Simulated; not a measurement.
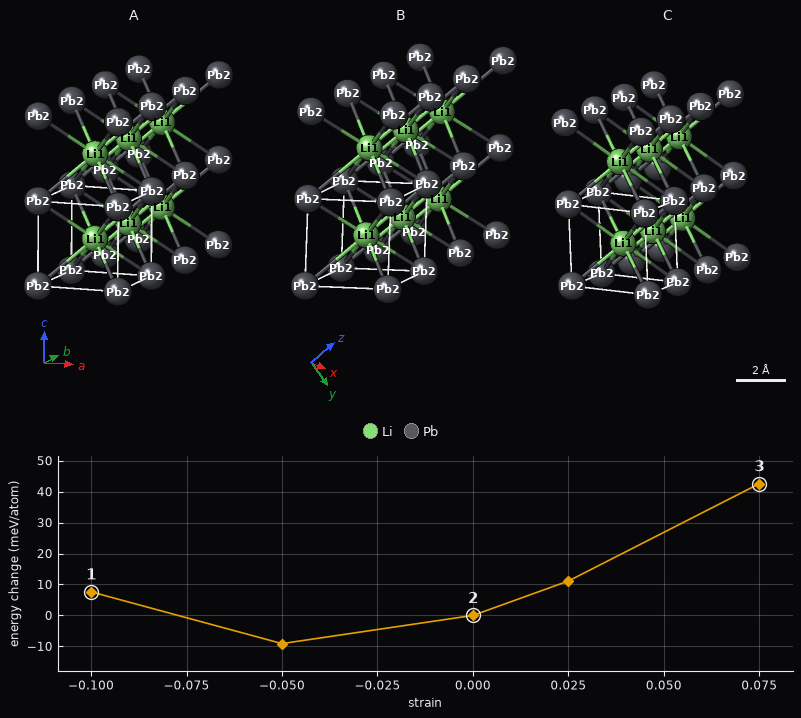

A scan of crystalline LiPb (R-3m): the cell is strained along z alone, with the atoms kept at their fractional coordinates. x, y and z are the Cartesian axes of the input. The frames are shuffled; the numbered points of the plot belong to them. Style: ball-and-stick. Shown: the cell of the calculation, repeated 1 × 3 × 2 with one cell outlined, slightly off an axis.

Method: DFT LDA, scalar-relativistic, plane waves, PAW. Set-up: plane-wave cutoff 420 eV; k-point mesh 15 × 15 × 15; occupations gaussian; smearing width 0.15 eV; no spin polarisation. Energies (free energies at the smearing named) are counted from the cell as listed in its source, which wasn't relaxed.

Which frame belongs to which numbered point?

Answer. Point 1 is frame C (the strain −0.10, 7.6 meV/atom); 2 is frame A (the strain 0.00, 0.0 meV/atom); 3 is frame B (the strain 0.075, 42.6 meV/atom). The lowest computed point lies at the strain −0.05 (−9.1 meV/atom). The end points stand at 7.6 meV/atom (−0.10) and 42.6 meV/atom (0.075). The unrelaxed reference is under a pressure of −2.4 GPa, which tilts the curve. The distortion keeps the space group R-3m. At the strain −0.10 the cell of the drawing goes a 3.542 → 3.426 Å, b 3.542 → 3.426 Å, c 3.542 → 3.426 Å, α 89.5° → 93.4°, β 89.5° → 93.4°, γ 89.5° → 93.4°.

Run times: 5 of the runs behind this (LDA single point; inputs of 2 atoms) took 8.5 to 12 s of wall time each (median 8.9 s), on one thread (processor not recorded). Launch command: `dft run input.yaml --threads 1 --pin off --max-ram 1228MiB --backend cpu --events-out ev --progress --plain --runs-dir out`. The program was a development build.
